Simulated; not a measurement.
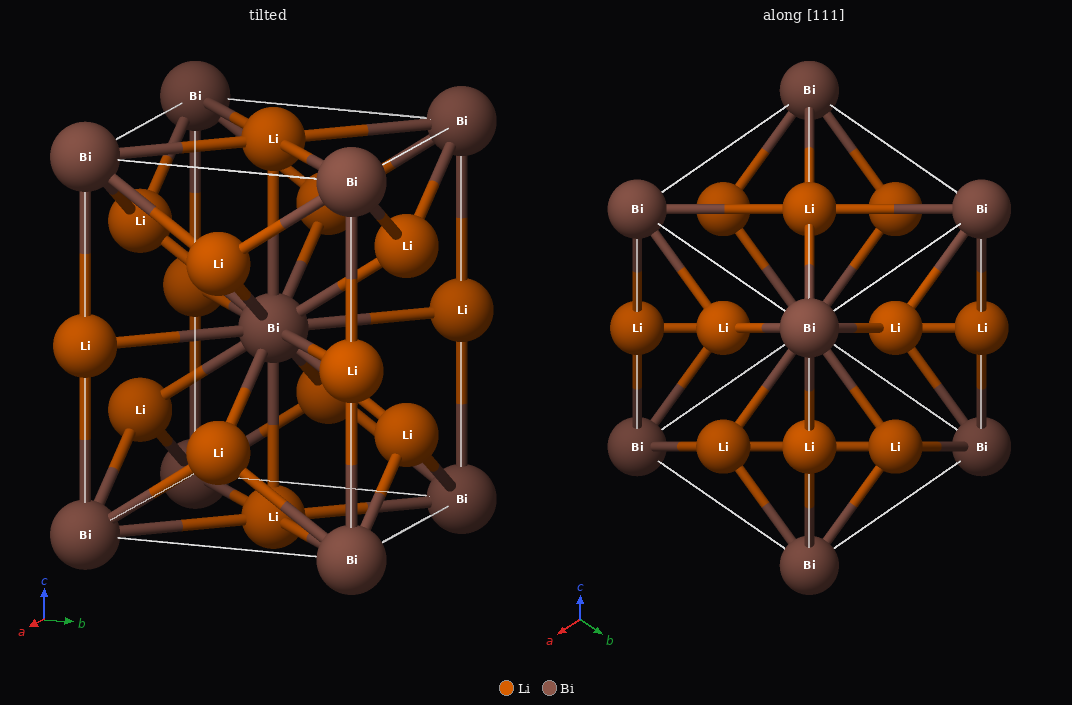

A ball-and-stick rendering, viewed slightly off an axis and along [111]. One conventional unit cell is outlined, and atoms on its boundary appear in each equivalent place.

What is this?

- The compound is Li$_{3}$Bi.
- Space group: I4/mmm (No. 139). Lattice: body-centred tetragonal.
- With Z = 2, the cell contains 6 Li, 2 Bi.
- About every Bi there are 14 Li.
- The bonds build a three-dimensional framework.

Origin of the cell: a structure listed in the Materials Project. The cell was then strained or its atoms displaced on purpose. The program was used for an electronic-structure calculation on it.

The PBEsol single point behind this (4 atoms in its input) needed 7.3 s on one thread (processor not recorded). The program was a development build.
